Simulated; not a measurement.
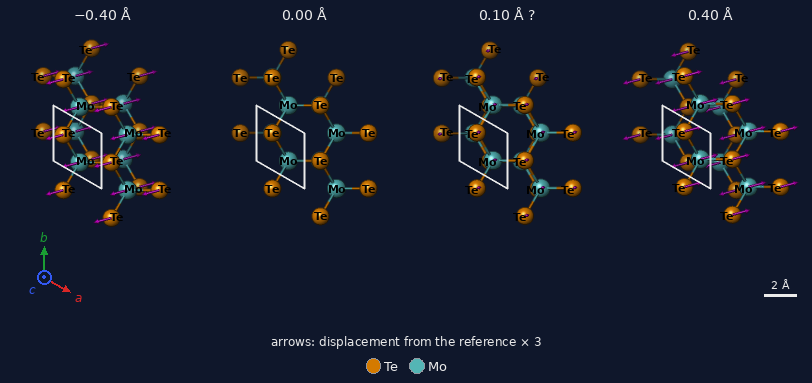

A scan of a crystal of Te2Mo (P6_3/mmc): a normal mode at the zone centre (one arbitrary combination within a set of 2 degenerate modes) is frozen in with the cell fixed, the amplitude being the largest displacement of an atom. A ball-and-stick model of the cell of the calculation, repeated 2 × 2 × 1 with one cell outlined, seen along the c axis. Purple arrows: displacements from the reference.

Level of theory: DFT PBE, scalar-relativistic, plane waves, PAW. Settings: plane-wave cutoff 420 eV; k-point mesh 12 × 12 × 2; occupations gaussian; smearing width 0.05 eV; no spin polarisation. Energies (free energies at the smearing named) are counted from the relaxed crystal.

```tsv
largest displacement (Å)	energy change (meV/cell)
−0.40	28.7
−0.30	16.5
−0.20	7.4
−0.10	1.8
0.00	0.0
0.10	?
0.20	6.1
0.30	12.4
0.35	15.9
0.40	19.4
```

One row is withheld. What is its energy?

A straight line between the two neighbours gives 3.0 meV/cell. A cubic through the four nearest rows (−0.10, 0.00, 0.20, 0.30) gives, with Lagrange weights, (−0.1667)(1.8) + (0.6667)(0.0) + (0.6667)(6.1) + (−0.1667)(12.4) = 1.7 meV/cell. The calculation gives 1.6 meV/cell, so the cubic is 0.1 meV/cell too high and the straight line 1.4 meV/cell too high, as the curve bends upwards here.

The whole profile:

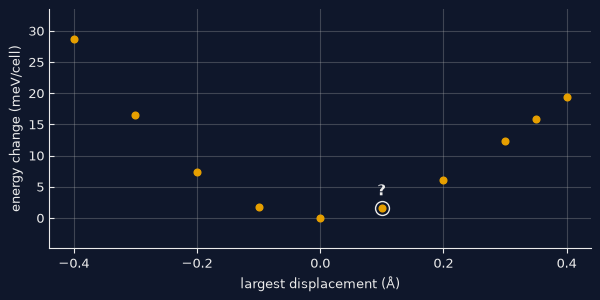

Limits of the set-up: without a dispersion correction the spacing of layers or molecules that only dispersion holds together is unreliable.

Wall time of the runs, where recorded: PBE single point (10 runs, 6 atoms), 6 to 20 s each; PBE phonon run, 70 s. They ran on 2 threads of Intel Xeon 6975P-C (Granite Rapids). Launch command: `dft run input.yaml --threads 2 --pin off --max-ram 5120MiB --backend cpu --events-out ev --progress --plain --runs-dir out`. This isn't a like-for-like benchmark. The hosts were shared, so the times are rough. The program was a development build.
